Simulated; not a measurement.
**Run report: Ti$_{3}$O, single-point calculation (part 2 of 2)**

Ti$_{3}$O (slab, 4 atoms in the cell); DFT PBE, scalar-relativistic, plane waves, PAW, PAW set soft_1, spin-polarised; cutoff 420 eV, 10×10×1 k-mesh, Gaussian smearing of 0.1 eV, collinear spins. The structure derives from an entry of the Crystallography Open Database.

Geometry of the input (Å; fractional positions):
```
2.8192  0.0000  0.0000
-0.9397  2.6580  0.0000
0.0000  0.0000  21.3264
Ti 0.5000  0.5000  0.1876
Ti 0.0000  0.0000  0.2893
Ti 0.5000  0.5000  0.3904
O  0.8333  0.8333  0.5034
```

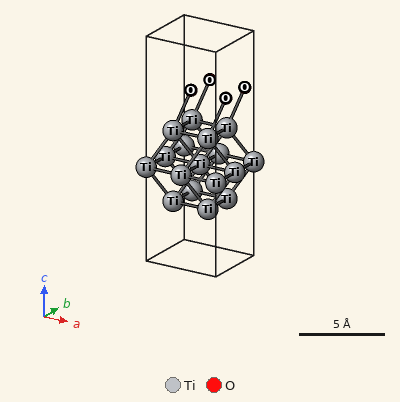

The input geometry (ball-and-stick view of the 2 × 2 repeat of the cell, with the vacuum cut short, seen slightly off an axis). An atom can appear more than once, as a periodic image.

## The program's output, continued
```
SCF iter  39: F=—  HF=-8061.298316 eV  |F-HF|=—  |Δ(HF+E_count)|=   2.73e-5  Δρ=1.34e-4 (↑1.33e-4 ↓1.34e-4)  dr2=1.88e-5  dr2_m=2.42e-5  M=1.874 μB ∫|m|=3.234 μB  β_m=0.94  ethr=2.40e-7  p=-0.183 e·Å  D=-2.07e-1 V/Å  ΔV_dip=4.41 eV  dr2_dipole=1.76e-6  V_vac-E_F(+/−)=8.54/4.13 eV  ⟨swp⟩=2.6  Hψ=2628  notcnv=0  defer=30
SCF iter  40: F=—  HF=-8061.298329 eV  |F-HF|=—  |Δ(HF+E_count)|=   1.28e-5  Δρ=8.17e-5 (↑7.74e-5 ↓8.17e-5)  dr2=3.84e-6  dr2_m=9.01e-6  M=1.845 μB ∫|m|=3.248 μB  β_m=0.91  ethr=4.47e-8  p=-0.182 e·Å  D=-2.06e-1 V/Å  ΔV_dip=4.40 eV  dr2_dipole=2.44e-7  V_vac-E_F(+/−)=8.53/4.13 eV  ⟨swp⟩=2.7  Hψ=3202  notcnv=0  defer=30
SCF iter  41: F=—  HF=-8061.298332 eV  |F-HF|=—  |Δ(HF+E_count)|=         —  Δρ=3.76e-5 (↑3.76e-5 ↓3.75e-5)  dr2=6.66e-7  dr2_m=2.02e-6  M=1.849 μB ∫|m|=3.244 μB  ethr=9.15e-9  p=-0.182 e·Å  D=-2.06e-1 V/Å  ΔV_dip=4.40 eV  dr2_dipole=1.13e-7  V_vac-E_F(+/−)=8.53/4.13 eV  ⟨swp⟩=2.5  Hψ=2995  notcnv=0  defer=30
Mixer restart at iter 41: flushing history
SCF iter  42: F=—  HF=-8061.298333 eV  |F-HF|=—  |Δ(HF+E_count)|=         —  Δρ=3.09e-6 (↑2.69e-6 ↓3.09e-6)  dr2=1.14e-8  dr2_m=1.17e-8  M=1.853 μB ∫|m|=3.241 μB  β_m=0.91  ethr=9.07e-10  p=-0.182 e·Å  D=-2.07e-1 V/Å  ΔV_dip=4.40 eV  dr2_dipole=2.25e-9  V_vac-E_F(+/−)=8.53/4.13 eV  ⟨swp⟩=10.5  Hψ=8686  notcnv=0  defer=27
SCF iter  43: F=—  HF=-8061.298333 eV  |F-HF|=—  |Δ(HF+E_count)|=   8.42e-9  Δρ=1.85e-6 (↑1.85e-6 ↓1.44e-6)  dr2=3.12e-9  dr2_m=3.73e-9  M=1.853 μB ∫|m|=3.241 μB  β_m=0.95  ethr=2.71e-11  p=-0.182 e·Å  D=-2.07e-1 V/Å  ΔV_dip=4.40 eV  dr2_dipole=7.34e-11  V_vac-E_F(+/−)=8.53/4.13 eV  ⟨swp⟩=2.5  Hψ=3058  notcnv=0  defer=27
SCF iter  44: F=-8061.298333 eV  HF=-8061.298333 eV  |F-HF|=6.29e-10  |Δ(HF+E_count)|=   2.89e-9  Δρ=9.95e-7 (↑5.24e-7 ↓9.95e-7)  dr2=2.74e-9  dr2_m=6.54e-10  M=1.853 μB ∫|m|=3.241 μB  ethr=7.44e-12  p=-0.182 e·Å  D=-2.07e-1 V/Å  ΔV_dip=4.40 eV  dr2_dipole=3.21e-11  V_vac-E_F(+/−)=8.53/4.13 eV  ⟨swp⟩=6.0  Hψ=7598  notcnv=0
SCF 1 converged in 44 iterations: F = -8061.298333 eV  dr2 = 2.74e-9
  greatest PAW one-centre occupation: 0.999 electrons in one spin orbital (limit 2), on the Ti atom at site 0 (counted from 0), in its partial waves of l = 0
Initial density: read from a saved state, or passed on in memory by an earlier SCF of this step, an earlier step, the calling program or the single point that the run made first
Starting moments: Σ|m| = 2 μB on 1 of 4 sites; this step starts from the density that it was given
Initial wavefunctions: those read from a saved state, or passed on in memory by an earlier step or the calling program
iter 1 solved again at ethr=6.47e-12 eV; its pass at ethr=2.38e-6 eV (dr2=2.72e-9 eV) is discarded
SCF iter   1: F=—  HF=-8061.298333 eV  |F-HF|=—  |Δ(HF+E_count)|=         —  Δρ=9.95e-7 (↑5.24e-7 ↓9.95e-7)  dr2=2.72e-9  dr2_m=6.55e-10  M=1.853 μB ∫|m|=3.241 μB  ethr=6.47e-12  p=-0.182 e·Å  D=-2.07e-1 V/Å  ΔV_dip=4.40 eV  dr2_dipole=3.18e-11  V_vac-E_F(+/−)=8.53/4.13 eV  ⟨swp⟩=1.0  Hψ=11708  notcnv=0
efield: sawtooth ramp at fractional position 0.8255 (kept from the solve that this one continues, or follows in the run), width 0.0400; the density the first Hamiltonian is built on has a dipole p = -0.182 e·Å; the dipole correction subtracts the counter field D = -2.07e-1 V/Å, which shifts the + side's vacuum level by +4.40 eV against the − side's; the planar-averaged density in the ramp window peaks in size at 3.1e-6 e/Å³
preconditioner: auto → LDOS  [metal: Δε(μ)=0.015 eV  Ē_g=4.263 eV  σ=0.100 eV  W_gap=0.09  n_scr=14 (ndim 8)  ℏωp=12.5 eV  f_vac=0.529  D(μ)=5.88/eV (n_scr^D=44)]
spin=Collinear: LDOS preconditioning applied to the charge; magnetization (m = ρ↑ − ρ↓) channel mixes plain (no charge-response kernel on spin).
SCF iter   2: F=—  HF=-8061.263363 eV  |F-HF|=—  |Δ(HF+E_count)|=   3.50e-2  Δρ=6.91e-3 (↑6.91e-3 ↓5.20e-3)  dr2=6.63e-1  dr2_m=3.73e-2  M=-1.030 μB ∫|m|=3.941 μB  ethr=2.38e-6  p=-0.170 e·Å  D=-1.92e-1 V/Å  ΔV_dip=4.10 eV  dr2_dipole=7.59e-3  V_vac-E_F(+/−)=8.70/4.60 eV  ⟨swp⟩=1.0  Hψ=13398  notcnv=0
SCF iter   3: F=—  HF=-8061.311447 eV  |F-HF|=—  |Δ(HF+E_count)|=   4.81e-2  Δρ=2.10e-3 (↑1.57e-3 ↓2.10e-3)  dr2=3.50e-1  dr2_m=1.15e-3  M=-0.549 μB ∫|m|=3.511 μB  ethr=5.40e-6  p=-0.197 e·Å  D=-2.23e-1 V/Å  ΔV_dip=4.76 eV  dr2_dipole=1.66e-1  V_vac-E_F(+/−)=8.61/3.85 eV  ⟨swp⟩=1.0  Hψ=5934  notcnv=0
SCF iter   4: F=—  HF=-8061.303516 eV  |F-HF|=—  |Δ(HF+E_count)|=   7.93e-3  Δρ=7.74e-4 (↑3.16e-4 ↓7.74e-4)  dr2=1.69e-2  dr2_m=1.61e-4  M=-0.605 μB ∫|m|=3.550 μB  ethr=2.38e-6  p=-0.181 e·Å  D=-2.05e-1 V/Å  ΔV_dip=4.37 eV  dr2_dipole=9.85e-3  V_vac-E_F(+/−)=8.51/4.13 eV  ⟨swp⟩=1.2  Hψ=5613  notcnv=0
this SCF's setup event announced max_iter 4: a cap that the engine derives, which gives way to 156 iterations because this look along open shells stands lower than the state that it set out from. From here on the SCF can send more iterations than it announced.
SCF iter   5: F=—  HF=-8061.303123 eV  |F-HF|=—  |Δ(HF+E_count)|=   3.94e-4  Δρ=3.47e-4 (↑9.14e-5 ↓3.47e-4)  dr2=1.84e-3  dr2_m=3.23e-5  M=-0.600 μB ∫|m|=3.568 μB  ethr=2.38e-6  p=-0.184 e·Å  D=-2.08e-1 V/Å  ΔV_dip=4.44 eV  dr2_dipole=6.08e-4  V_vac-E_F(+/−)=8.53/4.09 eV  ⟨swp⟩=1.0  Hψ=3989  notcnv=0
SCF iter   6: F=—  HF=-8061.303070 eV  |F-HF|=—  |Δ(HF+E_count)|=   5.24e-5  Δρ=4.30e-5 (↑3.29e-5 ↓4.30e-5)  dr2=2.24e-5  dr2_m=5.80e-7  M=-0.596 μB ∫|m|=3.577 μB  ethr=2.38e-6  p=-0.184 e·Å  D=-2.09e-1 V/Å  ΔV_dip=4.45 eV  dr2_dipole=3.63e-8  V_vac-E_F(+/−)=8.54/4.09 eV  ⟨swp⟩=1.0  Hψ=3615  notcnv=0
SCF iter   7: F=—  HF=-8061.303071 eV  |F-HF|=—  |Δ(HF+E_count)|=   9.60e-7  Δρ=1.07e-5 (↑3.69e-6 ↓1.07e-5)  dr2=1.14e-6  dr2_m=3.41e-8  M=-0.595 μB ∫|m|=3.580 μB  ethr=5.69e-8  p=-0.184 e·Å  D=-2.09e-1 V/Å  ΔV_dip=4.45 eV  dr2_dipole=1.98e-9  V_vac-E_F(+/−)=8.54/4.09 eV  ⟨swp⟩=1.0  Hψ=3850  notcnv=0
SCF iter   8: F=—  HF=-8061.303071 eV  |F-HF|=—  |Δ(HF+E_count)|=   1.15e-7  Δρ=6.08e-6 (↑2.50e-6 ↓6.08e-6)  dr2=5.06e-7  dr2_m=1.15e-8  M=-0.595 μB ∫|m|=3.581 μB  ethr=2.88e-9  p=-0.184 e·Å  D=-2.09e-1 V/Å  ΔV_dip=4.45 eV  dr2_dipole=1.49e-7  V_vac-E_F(+/−)=8.54/4.09 eV  ⟨swp⟩=1.0  Hψ=3998  notcnv=0
SCF iter   9: F=-8061.303071 eV  HF=-8061.303071 eV  |F-HF|=9.84e-9  |Δ(HF+E_count)|=   1.28e-8  Δρ=8.70e-7 (↑5.86e-7 ↓8.70e-7)  dr2=7.11e-9  dr2_m=3.48e-10  M=-0.595 μB ∫|m|=3.581 μB  ethr=2.38e-10  p=-0.184 e·Å  D=-2.09e-1 V/Å  ΔV_dip=4.45 eV  dr2_dipole=3.45e-9  V_vac-E_F(+/−)=8.54/4.09 eV  ⟨swp⟩=1.6  Hψ=3684  notcnv=0
SCF iter  10: F=-8061.303071 eV  HF=-8061.303071 eV  |F-HF|=9.84e-9  |Δ(HF+E_count)|=  7.71e-10  Δρ=8.84e-7 (↑5.93e-7 ↓8.84e-7)  dr2=7.11e-9  dr2_m=3.60e-10  M=-0.595 μB ∫|m|=3.581 μB  ethr=1.69e-11  p=-0.184 e·Å  D=-2.09e-1 V/Å  ΔV_dip=4.45 eV  dr2_dipole=3.48e-9  V_vac-E_F(+/−)=8.54/4.09 eV  ⟨swp⟩=1.4  Hψ=5298  notcnv=0
SCF 2 converged in 10 iterations: F = -8061.303071 eV  dr2 = 7.11e-9
iter 1 solved again at ethr=1.69e-11 eV; its pass at ethr=3.10e-3 eV (dr2=7.12e-9 eV) is discarded
SCF iter   1: F=—  HF=-8061.303071 eV  |F-HF|=—  |Δ(HF+E_count)|=         —  Δρ=8.84e-7 (↑5.98e-7 ↓8.84e-7)  dr2=7.12e-9  dr2_m=3.59e-10  M=-0.595 μB ∫|m|=3.581 μB  β_m=1.20  ethr=1.69e-11  p=-0.184 e·Å  D=-2.09e-1 V/Å  ΔV_dip=4.45 eV  dr2_dipole=3.48e-9  V_vac-E_F(+/−)=8.54/4.09 eV  ⟨swp⟩=6.8  Hψ=10057  notcnv=0
efield: sawtooth ramp at fractional position 0.8255 (kept from the solve that this one continues, or follows in the run), width 0.0400; the density the first Hamiltonian is built on has a dipole p = -0.184 e·Å; the dipole correction subtracts the counter field D = -2.09e-1 V/Å, which shifts the + side's vacuum level by +4.45 eV against the − side's; the planar-averaged density in the ramp window peaks in size at 3.0e-6 e/Å³
preconditioner: auto → LDOS  [metal: Δε(μ)=0.003 eV  Ē_g=4.284 eV  σ=0.100 eV  W_gap=0.02  n_scr=14 (ndim 8)  ℏωp=12.5 eV  f_vac=0.529  D(μ)=5.51/eV (n_scr^D=36)]
spin=Collinear: LDOS preconditioning applied to the charge; magnetization (m = ρ↑ − ρ↓) channel mixes plain (no charge-response kernel on spin).
SCF iter   2: F=-8061.303071 eV  HF=-8061.303071 eV  |F-HF|=7.62e-9  |Δ(HF+E_count)|=  2.46e-11  Δρ=4.81e-7 (↑4.74e-7 ↓4.81e-7)  dr2=5.40e-9  dr2_m=8.82e-11  M=-0.595 μB ∫|m|=3.581 μB  ethr=1.69e-11  p=-0.184 e·Å  D=-2.09e-1 V/Å  ΔV_dip=4.45 eV  dr2_dipole=2.81e-9  V_vac-E_F(+/−)=8.54/4.09 eV  ⟨swp⟩=5.7  Hψ=4669  notcnv=0
SCF 3 converged in 2 iterations: F = -8061.303071 eV  dr2 = 5.40e-9
iter 1 solved again at ethr=1.28e-11 eV; its pass at ethr=2.38e-6 eV (dr2=5.38e-9 eV) is discarded
SCF iter   1: F=—  HF=-8061.303071 eV  |F-HF|=—  |Δ(HF+E_count)|=         —  Δρ=4.80e-7 (↑4.73e-7 ↓4.80e-7)  dr2=5.38e-9  dr2_m=9.00e-11  M=-0.595 μB ∫|m|=3.581 μB  ethr=1.28e-11  p=-0.184 e·Å  D=-2.09e-1 V/Å  ΔV_dip=4.45 eV  dr2_dipole=2.80e-9  V_vac-E_F(+/−)=8.54/4.09 eV  ⟨swp⟩=1.0  Hψ=11204  notcnv=0
efield: sawtooth ramp at fractional position 0.8255 (kept from the solve that this one continues, or follows in the run), width 0.0400; the density the first Hamiltonian is built on has a dipole p = -0.184 e·Å; the dipole correction subtracts the counter field D = -2.09e-1 V/Å, which shifts the + side's vacuum level by +4.45 eV against the − side's; the planar-averaged density in the ramp window peaks in size at 3.0e-6 e/Å³
spin=Collinear: LDOS preconditioning applied to the charge; magnetization (m = ρ↑ − ρ↓) channel mixes plain (no charge-response kernel on spin).
SCF iter   2: F=—  HF=-8063.565534 eV  |F-HF|=—  |Δ(HF+E_count)|=    2.26e0  Δρ=4.23e-2 (↑3.55e-2 ↓4.23e-2)  dr2=1.40e2  dr2_m=2.29e-1  M=1.513 μB ∫|m|=1.778 μB  ethr=2.38e-6  p=-0.052 e·Å  D=-5.88e-2 V/Å  ΔV_dip=1.25 eV  dr2_dipole=5.98e1  V_vac-E_F(+/−)=7.77/6.52 eV  ⟨swp⟩=1.1  Hψ=14420  notcnv=0
SCF iter   3: F=—  HF=-8061.469658 eV  |F-HF|=—  |Δ(HF+E_count)|=    2.10e0  Δρ=2.09e-2 (↑6.62e-3 ↓2.09e-2)  dr2=9.59e0  dr2_m=1.21e-1  M=0.675 μB ∫|m|=3.230 μB  ethr=3.75e-6  p=-0.213 e·Å  D=-2.41e-1 V/Å  ΔV_dip=5.14 eV  dr2_dipole=3.70e0  V_vac-E_F(+/−)=9.24/4.10 eV  ⟨swp⟩=1.0  Hψ=8251  notcnv=0
SCF iter   4: F=—  HF=-8061.291089 eV  |F-HF|=—  |Δ(HF+E_count)|=   1.79e-1  Δρ=2.73e-3 (↑1.11e-3 ↓2.73e-3)  dr2=6.29e-2  dr2_m=3.57e-3  M=0.190 μB ∫|m|=3.019 μB  ethr=2.38e-6  p=-0.185 e·Å  D=-2.09e-1 V/Å  ΔV_dip=4.47 eV  dr2_dipole=2.67e-2  V_vac-E_F(+/−)=8.64/4.18 eV  ⟨swp⟩=1.0  Hψ=6059  notcnv=0
at 1 of the mixer's solves, all of them in the SCFs whose states led to this one, it left a direction of its history that read negative out of its fit and stepped the other way along it
SCF converged after 2 iterations
Magnetization: -0.5955 μB (20.7023 up, 21.2977 down)
Absolute magnetization: 3.6119 μB (∫|ρ↑−ρ↓|, with the PAW one-centre terms)
Spin contamination: 1.3416 ħ² per cell (⟨S²⟩ above its minimum at these occupations)
Per-site moments (μB) at R_I (Å): [(-0.774274038000132, 1.118750704708781), (-0.007622989196996182, 1.1146545597729245), (-0.5276037523049765, 1.090246786301747), (1.3604084720394187, 1.090246786301747)]
Free energy (F): -8061.303071 eV
Harris-Foulkes:  -8061.303071 eV  (|F-HF|=7.62e-9)
Internal energy: -8061.275509 eV  (E = F + TS)
E sigma→0 (E₀):  -8061.289290 eV
Entropy (-TS):   -0.027562 eV (-6.891 meV/atom)
Fermi energy:    0.562908 eV
Dipole field:    D = -0.208813 V/Å  (p = -0.184412 e·Å, saw-weighted, corrected)
Work function:   Φ+ = 8.5425 eV   Φ− = 4.0892 eV
Levels:          The Fermi level and band energies are counted from a zero that moves with the ramp; work functions are not
--- Per-component energies (eV) ---
  E_band       = -961.482683
  E_kinetic    = 1002.157152
  E_local      = -32611.686733  (includes V_loc(G=0)·N_el)
  E_nonlocal   = 236.152498
  E_hartree    = 15751.030166
  E_xc         = -415.694770
  E_vxc        = -521.671323  (∫ρ·V_xc dr)
  E_paw        = -3288.036236  (= ΣΔE_a)
  E_vpaw       = -563.715330  (= ΣTr[D̂ρ^β])
  E_aug_tail   = 0.000458  (compensation charges beyond the density's cutoff)
  E_efield     = 0.019254  (sawtooth field / dipole correction)
  E_vefield    = -4.784305  (∫n·V_field dr)
  E_ewald      = 11264.782702
  E_smearing   = -0.027562  (= −TS)
  E_closure    = 0.000000  (closes the sum)
  Σ components = -8061.303071   (vs F -8061.303071, Δ=0.00e0)
--- Forces (eV/Å), atoms counted from 1 ---
  atom   1  Ti    -0.00009100    -0.00012869    -0.04717034
  atom   2  Ti     0.01537945     0.02174983    -0.21062588
  atom   3  Ti     0.14174374     0.20045592     2.90383068
  atom   4  O     -0.15703247    -0.22207745    -2.64603065
  max |Σ_I F_I| component: 3.81e-6 eV/Å
--- Band table (eV; the first three rows and the last of 62) ---
  k-point 0 ↑: bands = ["-56.0118", "-55.7231", "-55.6207", "-32.4427", "-32.1202", "-32.0375", "-31.8935", "-31.7694", "-31.6911", "-31.6864", "-31.6074", "-31.5918", "-16.9068", "-4.6500", "-3.1654", "-2.2059", "-1.5078", "-0.9218", "-0.6406", "0.2932", "0.9234", "1.0319", "1.6388", "1.7876", "1.8847", "1.9514", "3.0278"]
  k-point 1 ↑: bands = ["-56.0046", "-55.7146", "-55.6169", "-32.4301", "-32.1400", "-32.0463", "-31.9172", "-31.8103", "-31.7142", "-31.6774", "-31.6336", "-31.6053", "-16.8647", "-4.4041", "-2.9672", "-2.0418", "-1.3812", "-1.0777", "-0.7144", "0.2949", "0.9258", "1.0150", "1.5639", "1.5932", "1.8197", "2.0206", "2.9458"]
  k-point 2 ↑: bands = ["-55.9857", "-55.6919", "-55.6078", "-32.4009", "-32.2133", "-32.0849", "-31.9471", "-31.9073", "-31.8014", "-31.6912", "-31.6645", "-31.6114", "-16.7518", "-3.7252", "-2.5095", "-1.7392", "-1.4870", "-0.9632", "-0.7731", "0.1960", "0.8670", "0.9039", "1.1776", "1.2960", "1.8236", "2.2702", "2.9171"]
  k-point 30 ↓: bands = ["-56.3905", "-56.2620", "-55.5646", "-33.0156", "-32.8975", "-32.7562", "-32.7316", "-32.6545", "-32.6437", "-32.1307", "-31.9781", "-31.8340", "-13.7924", "-1.8412", "-1.5584", "-1.4869", "-1.3312", "-0.8675", "-0.1949", "-0.0532", "0.3222", "1.0147", "1.5238", "1.7114", "2.2308", "2.9647", "3.0579"]
--- Löwdin populations: 4 sites ---
  site symbol       q [e]    m [muB]
     0     Ti     11.8865    -1.1471
     1     Ti     11.8637    -0.0041
     2     Ti     11.5677    -0.7565
     3      O      6.2796     1.4113
  spilling = 0.009584 (of n_electrons = 42.000000)
```

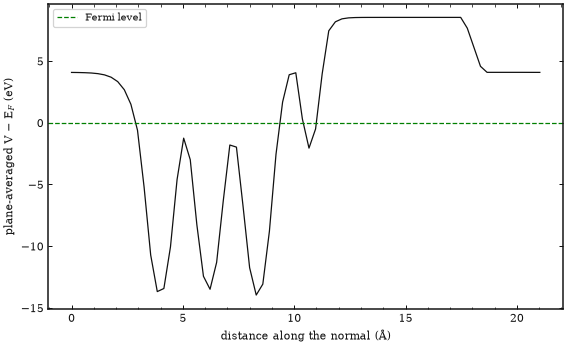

Plane average of the electrostatic potential energy of an electron across the cell, from the Fermi level. The vacuum level lies 8.54 eV above the Fermi level on the upper side and 4.09 eV on the lower.

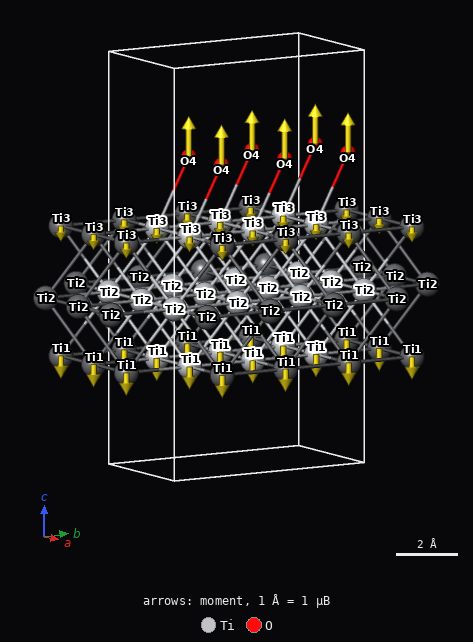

Magnetic moments of the sites as yellow arrows (ball-and-stick view of the 2 × 3 repeat of the cell, with the vacuum cut short, seen slightly off an axis; neighbours outside the cell are drawn fainter; atoms are numbered from 1 in the order of the input); small moments hardly show. The run is collinear, so the axis drawn is arbitrary. Site moments: O4 (1.36 μB); Ti1 (−0.77 μB); Ti3 (−0.53 μB). They are counted near the atoms and needn't add up to the moment of the cell.

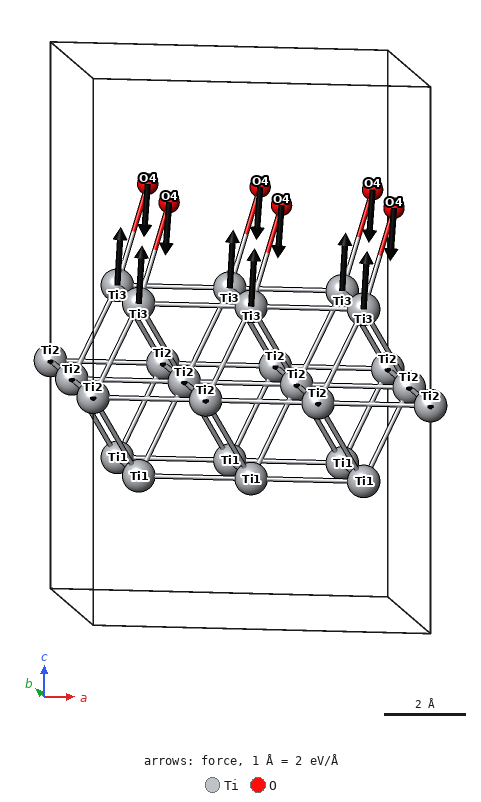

Forces on the atoms as black arrows (ball-and-stick view of the 3 × 2 repeat of the cell, with the vacuum cut short, seen slightly off an axis; atoms are numbered from 1 in the order of the input); the smallest are left out. The largest act on Ti3 (2.91 eV/Å); O4 (2.66 eV/Å). The geometry is not a stationary point of this energy.

## Results in brief

| quantity | value |
| --- | --- |
| outcome | converged |
| electrons treated | 42 |
| free energy | −8061.3031 eV |
| work function, top face | 8.54 eV |
| work function, bottom face | 4.09 eV |
| Fermi energy | 0.563 eV |
| gap on the k-point mesh | none (metallic) |
| net moment of the cell | −0.60 μB |
| integrated absolute moment | 3.61 μB |
| work function (upper face) | 8.54 eV |
| largest force (length of the vector) | 2.914 eV/Å |
| wall time | 6.7 min |
| peak memory | 0.77 GiB |

## Notes

The electronic state found may not be the lowest one. Warnings of the run: no lower state was ruled out.

Hardware used: one thread of Arm Neoverse V1. The host was shared with other jobs. The program was a development build.
